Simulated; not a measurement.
IrO2: single-point calculation

System: IrO2 (P4₂/mnm, 6 atoms in the cell).
Method: DFT PBE, scalar-relativistic, plane waves, PAW, PAW set soft_1, no spin polarisation.

The structure derives from an entry of the Crystallography Open Database. Figures and captions count atoms from 1; the log counts them from 0 in places.

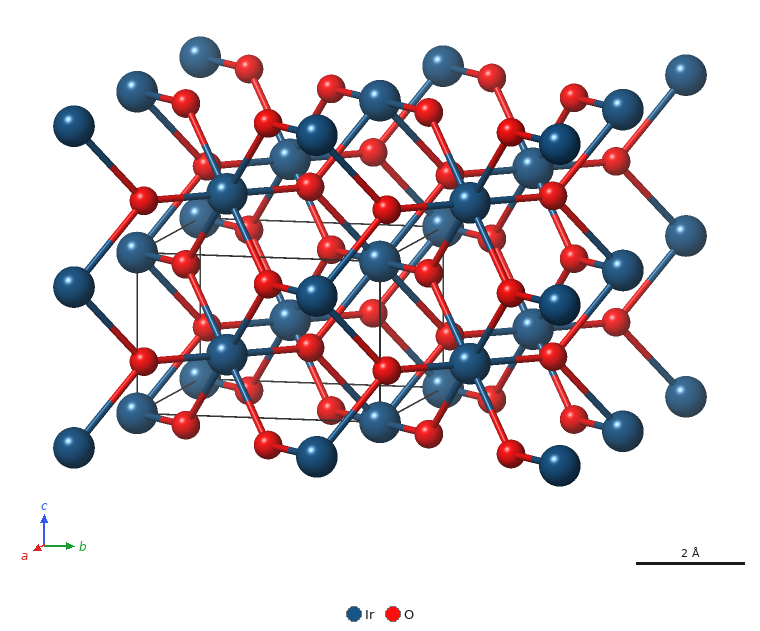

Figure 1. The structure as given in the input (ball-and-stick view of the cell of the calculation, repeated 2 × 2 × 2, seen slightly off an axis). An atom can appear more than once, as a periodic image.

Input:
```yaml
crystal:
  lattice:
    - [4.6531974499, 0.0, 0.0]
    - [0.0, 4.6531974499, 0.0]
    - [0.0, 0.0, 3.0124800291]
  atoms:
    - { symbol: Ir, position: [0.0, 0.0, 0.0] }
    - { symbol: Ir, position: [0.5, 0.5, 0.5] }
    - { symbol: O, position: [0.271418312, 0.271418312, 0.0] }
    - { symbol: O, position: [0.228581688, 0.771418312, 0.5] }
    - { symbol: O, position: [0.728581688, 0.728581688, 0.0] }
    - { symbol: O, position: [0.771418312, 0.228581688, 0.5] }
basis:
  ecutwfc: 520.0
kpoints:
  mp_grid: { grid: [10, 10, 12] }
hamiltonian:
  xc: pbe
  pseudopotentials: { kind: paw, paw: { folder: soft_1 } }
scf:
  occupations: { method: gaussian, width: 0.15 }
output:
  forces: true
  stress: true
  eigenvalues: true
  write_density: true
  write_potential: true
  elf: true
  volumetric_format: npy
```

Machine: 4 threads of Arm Neoverse V2, 24 GiB of memory available, shared host.

Command:
```bash
dft run input.yaml --threads 4 --pin off --max-ram 8192MiB --backend cpu --events-out ev --progress --plain --runs-dir out
```

Log:
```
Engine: dft, aarch64-unknown-linux-gnu
Pseudopotentials: kind: paw
Pseudopotential: Ir, paw, valence charge 17, recommended cutoff 420 eV (normal), [file]
Pseudopotential: O, paw, valence charge 6, recommended cutoff 420 eV (normal), [file]
Functional definition: PBE
  parameter kappa = 0.804
  parameter beta = 0.06672455060314922
  exchange = pbe_x(kappa = kappa, mu = beta*pi^2/3)
  correlation = pbe_c(beta = beta)
Crystal: 6 atoms, lattice volume = 65.227 Å³
Basis set: ecut = 520 eV, 1787 PW (Γ), exchange–correlation on 72×72×48 points (8 copies of the dense FFT grid, shifted against one another)
Bands: 35, of which v1, the nominal top of the filled ones, is band 29 counted from 1 (28 counted from 0)
Symmetry: 16 space group operations
Space group: P42/mnm (ITA 136), of the structure as read, at distance tolerance 4.0e-5 Å
k-points: 147 of 1200
Non-local potential: Ir, projectors of the file, l = 0: 3, l = 1: 2, l = 2: 2, l = 3: 1
Non-local potential: O, projectors of the file, l = 0: 2, l = 1: 2, l = 2: 1
PAW form: soft (Blöchl's): semilocal exchange-correlation on the pseudo side does not see the compensation charge
PAW one-centre angular grid: Ir, 590 points (default); XC on 64 Gauss nodes
PAW one-centre angular grid: O, 110 points (default); XC on 64 Gauss nodes
Initial density: superposition of atomic densities (chi_scale 0.1, normalization cell, long waves kept (reshape's long-wave potential 0.00 eV rms))
Initial wavefunctions: pseudopotential atomic-orbital guess
Functional: x = pbe(κ = 0.804, μ = 0.2195149727645171), c = pbe(β = 0.06672455060314922)
SCF iter   1: F=—  HF=-26135.829003 eV  |F-HF|=—  |Δ(HF+E_count)|=         —  Δρ=8.57e-2  dr2=2.12e0  ethr=3.10e-3  ⟨swp⟩=5.3  Hψ=19556  notcnv=0
preconditioner: auto → Kerker (q_TF=auto, 2.675 Å⁻¹)  [metal: Δε(μ)=0.005 eV  Ē_g=10.684 eV  σ=0.150 eV  W_gap=0.02  n_scr=18 (ndim 8)  ℏωp=29.8 eV  f_vac=0.000  D(μ)=4.96/eV (n_scr^D=62)]
SCF iter   2: F=—  HF=-26135.588130 eV  |F-HF|=—  |Δ(HF+E_count)|=   2.41e-1  Δρ=4.77e-2  dr2=6.66e-1  ethr=3.10e-3  ⟨swp⟩=2.0  Hψ=6942  notcnv=0  defer=74
SCF iter   3: F=—  HF=-26135.519632 eV  |F-HF|=—  |Δ(HF+E_count)|=   6.85e-2  Δρ=6.73e-3  dr2=3.33e-2  ethr=1.15e-3  ⟨swp⟩=2.9  Hψ=9319  notcnv=0  defer=88
SCF iter   4: F=—  HF=-26135.528310 eV  |F-HF|=—  |Δ(HF+E_count)|=   8.68e-3  Δρ=2.07e-3  dr2=4.97e-3  ethr=5.73e-5  ⟨swp⟩=1.9  Hψ=9005  notcnv=0  defer=94
SCF iter   5: F=—  HF=-26135.530425 eV  |F-HF|=—  |Δ(HF+E_count)|=   2.11e-3  Δρ=7.43e-4  dr2=3.94e-4  ethr=8.57e-6  ⟨swp⟩=2.0  Hψ=8053  notcnv=0  defer=94
SCF iter   6: F=—  HF=-26135.530661 eV  |F-HF|=—  |Δ(HF+E_count)|=   2.36e-4  Δρ=2.18e-4  dr2=3.80e-5  ethr=6.79e-7  ⟨swp⟩=2.0  Hψ=7272  notcnv=0  defer=94
SCF iter   7: F=—  HF=-26135.530724 eV  |F-HF|=—  |Δ(HF+E_count)|=   6.30e-5  Δρ=7.09e-5  dr2=2.11e-6  ethr=6.56e-8  ⟨swp⟩=2.0  Hψ=7837  notcnv=0  defer=94
SCF iter   8: F=-26135.530727 eV  HF=-26135.530727 eV  |F-HF|=9.29e-8  |Δ(HF+E_count)|=   2.43e-6  Δρ=1.36e-5  dr2=7.83e-8  ethr=1.72e-10  ⟨swp⟩=11.4  Hψ=39278  notcnv=0
SCF 1 converged in 8 iterations: F = -26135.530727 eV  dr2 = 7.83e-8
  greatest PAW one-centre occupation: 1.000 electrons in one spin orbital (limit 2), on the Ir atom at site 1 (counted from 0), in its partial waves of l = 0
SCF converged after 8 iterations
Free energy (F): -26135.530727 eV
Harris-Foulkes:  -26135.530727 eV  (|F-HF|=9.29e-8)
Internal energy: -26135.486244 eV  (E = F + TS)
E sigma→0 (E₀):  -26135.508486 eV
Entropy (-TS):   -0.044483 eV (-7.414 meV/atom)
Fermi energy:    14.397856 eV
--- Per-component energies (eV) ---
  E_band       = -481.303220
  E_kinetic    = 1752.569129
  E_local      = -4634.131211  (includes V_loc(G=0)·N_el)
  E_nonlocal   = 594.506115
  E_hartree    = 1705.701389
  E_xc         = -741.466987
  E_vxc        = -871.712716  (∫ρ·V_xc dr)
  E_paw        = -19181.560693  (= ΣΔE_a)
  E_vpaw       = -733.932054  (= ΣTr[D̂ρ^β])
  E_aug_tail   = 0.001116  (compensation charges beyond the density's cutoff)
  E_ewald      = -5631.105101
  E_smearing   = -0.044483  (= −TS)
  E_closure    = 0.000000  (closes the sum)
  Σ components = -26135.530727   (vs F -26135.530727, Δ=0.00e0)
--- Forces (eV/Å), atoms counted from 1 ---
  atom   1  Ir    -0.00000000    -0.00000000     0.00000000
  atom   2  Ir    -0.00000000     0.00000000     0.00000000
  atom   3  O      4.82121484     4.82121484     0.00000000
  atom   4  O     -4.82121484     4.82121484     0.00000000
  atom   5  O     -4.82121484    -4.82121484     0.00000000
  atom   6  O      4.82121484    -4.82121484     0.00000000
  max |Σ_I F_I| component: 1.78e-15 eV/Å
--- Stress (GPa, compression-positive) ---
       29.846889       0.000000       0.000000
        0.000000      29.846889       0.000000
        0.000000       0.000000      -2.829956
  P = ⅓ Tr σ = 18.9546 GPa (189.546 kbar)
--- Band table (eV; the first three rows and the last of 147) ---
  k-point 0: bands = ["-79.3744", "-79.3735", "-36.6279", "-36.6279", "-36.1649", "-36.1649", "-35.8774", "-35.8639", "-7.0922", "-5.9202", "-4.9366", "-4.9366", "4.2724", "4.3780", "5.6731", "7.2775", "7.2775", "8.9201", "8.9201", "9.4439", "10.3970", "10.4744", "10.8116", "10.8702", "11.0266", "11.0266", "11.8287", "11.8287", "12.8486", "14.7335", "15.6054", "16.8529", "16.8529", "17.1027", "22.2021"]
  k-point 1: bands = ["-79.3741", "-79.3732", "-36.6270", "-36.6270", "-36.1637", "-36.1637", "-35.8869", "-35.8739", "-7.0422", "-5.9057", "-4.9473", "-4.9473", "4.3319", "4.4788", "5.7435", "7.1589", "7.1589", "9.0159", "9.0159", "9.0767", "10.2787", "10.3140", "10.6878", "10.6878", "10.7366", "11.2882", "12.1657", "12.1657", "12.8820", "14.8852", "15.5551", "16.7673", "16.7673", "17.3634", "22.0752"]
  k-point 2: bands = ["-79.3731", "-79.3723", "-36.6248", "-36.6248", "-36.1603", "-36.1603", "-35.9128", "-35.9012", "-6.9001", "-5.8698", "-4.9766", "-4.9766", "4.4959", "4.7563", "5.9518", "6.9266", "6.9266", "8.3943", "9.0820", "9.0820", "9.5887", "10.0652", "10.2583", "10.2583", "11.2024", "11.7375", "12.7048", "12.7048", "12.9884", "15.2548", "15.4073", "16.5641", "16.5641", "18.0089", "21.7039"]
  k-point 146: bands = ["-79.3691", "-79.3691", "-36.6159", "-36.6159", "-36.1468", "-36.1468", "-36.0149", "-36.0149", "-5.8991", "-5.8991", "-5.1995", "-5.1995", "5.5999", "5.5999", "6.0682", "6.0682", "7.0027", "7.0027", "7.6644", "7.6644", "8.7104", "8.7104", "11.1283", "11.1283", "13.2676", "13.2676", "13.4241", "13.4241", "13.8506", "13.8506", "15.9964", "15.9964", "18.0480", "18.0480", "22.3632"]
```

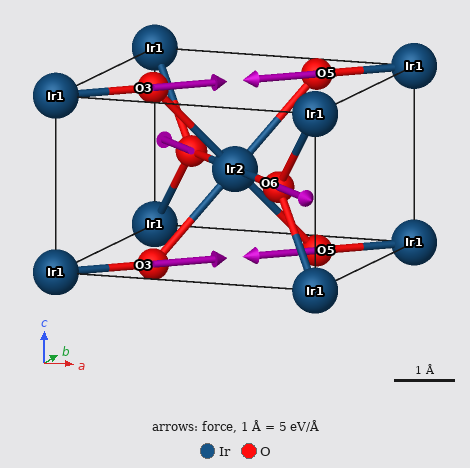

Figure 2. Forces on the atoms as pink arrows (ball-and-stick view of the cell of the calculation, seen slightly off an axis; atoms are numbered from 1 in the order of the input). The largest act on all 4 O atoms (6.82 eV/Å). The geometry is not a stationary point of this energy.

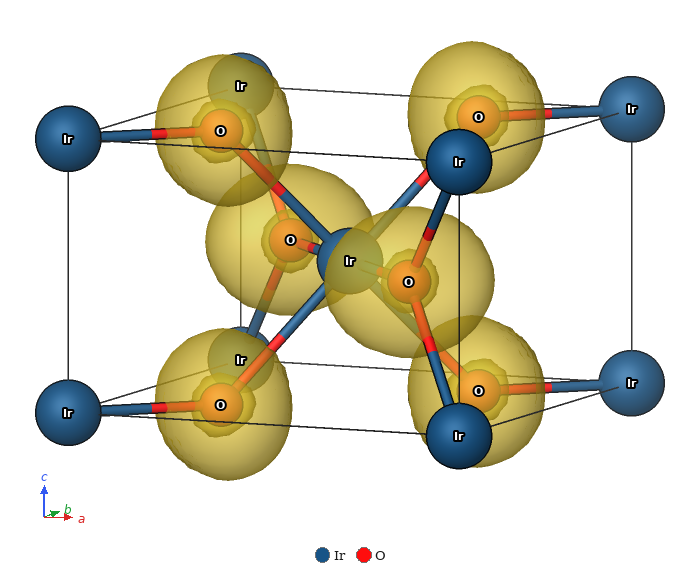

Figure 3. Isosurface of the electron localisation function at 0.65 (yellow), seen slightly off an axis. Core shells and regions of very low density are left out. Sticks mark near contacts. The outline is the cell set on symmetry axes. Along the contacts the grid gives the following. Ir–O (1.79 Å): the ELF is about 0.25 at the midpoint (a polar contact without a shared pair, in a metal). Core electrons are frozen (PAW), so the fields are smoothed inside the atomic spheres.

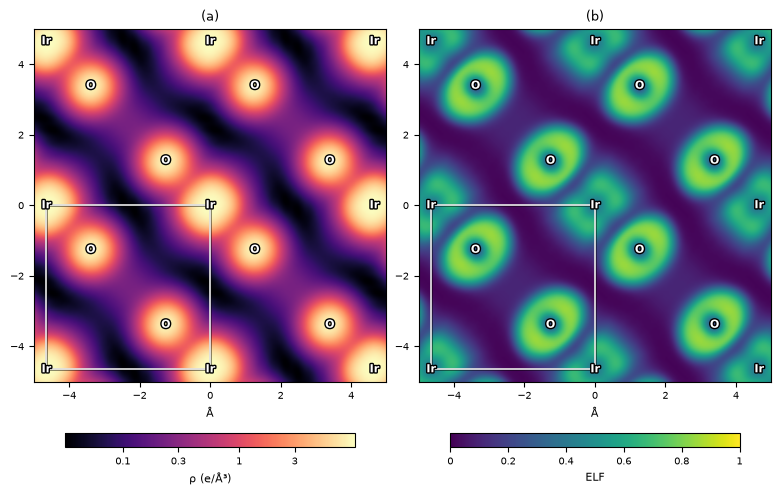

Figure 4. (a) valence electron density; (b) electron localisation function on the (001) plane of the conventional cell. Atoms in the plane: Ir and O. Ir–O (1.79 Å): ρ at the midpoint is about 1.5 e/Å³; the ELF is about 0.25 at the midpoint; no shared pair; the contact is polar. Away from the nuclei the density in this plane falls to 0.03 e/Å³ at its lowest. The strong features right at Ir lie inside the PAW spheres (semicore, d or f shells) and say nothing about bonding.

Summary:

```csv
quantity,value
outcome,converged
space group (tolerance 0.01 Å),P4₂/mnm (136)
electrons treated,58
free energy,−26135.5307 eV
Fermi energy,14.398 eV
gap on the k-point mesh,none (metallic)
pressure,18.95 GPa
largest force (length of the vector),6.818 eV/Å
wall time,7.9 s (CPU time 31 s)
peak memory,0.6 GiB
```

Remarks:

Spin–orbit coupling is left out, which matters for Ir.
